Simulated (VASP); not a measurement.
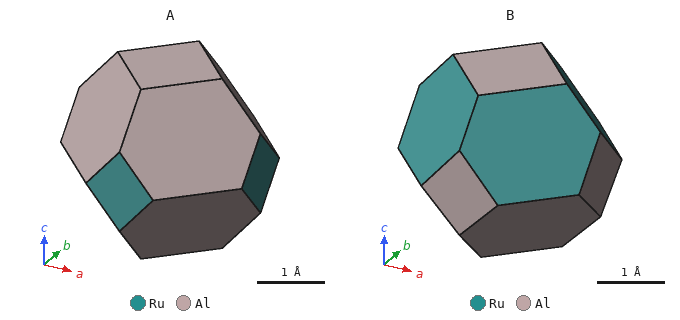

Computed Voronoi cells of the 2 sites of this structure, drawn to one scale and in one orientation; each face has the colour of the neighbour behind it.

Al2Ru, space group I4/mmm (No. 139), a = 3.121 Å, b = 3.121 Å, c = 8.444 Å, α = 90.00°, β = 90.00°, γ = 90.00°

```tsv
site	Wyckoff	x	y	z
Ru	2a	0.0000	0.0000	0.0000
Al	4e	0.0000	0.0000	0.3408
```

Origin: a cell listed in the Materials Project, as set up for an electronic-structure calculation.

Q: Which cell belongs to which site?

A: A is Ru (14 faces above 1 % of the solid angle, 13.4 Å³, mostly facing Al); B is Al (14 faces above 1 % of the solid angle, 13.8 Å³, facing Al 55 %, Ru 45 %).

Run time: the PBE single point behind this (3 atoms in its input) took 3.5 min of wall time on one MPI rank of Intel Xeon Platinum 8375C (Ice Lake). The host was shared with other jobs, which can slow a run.
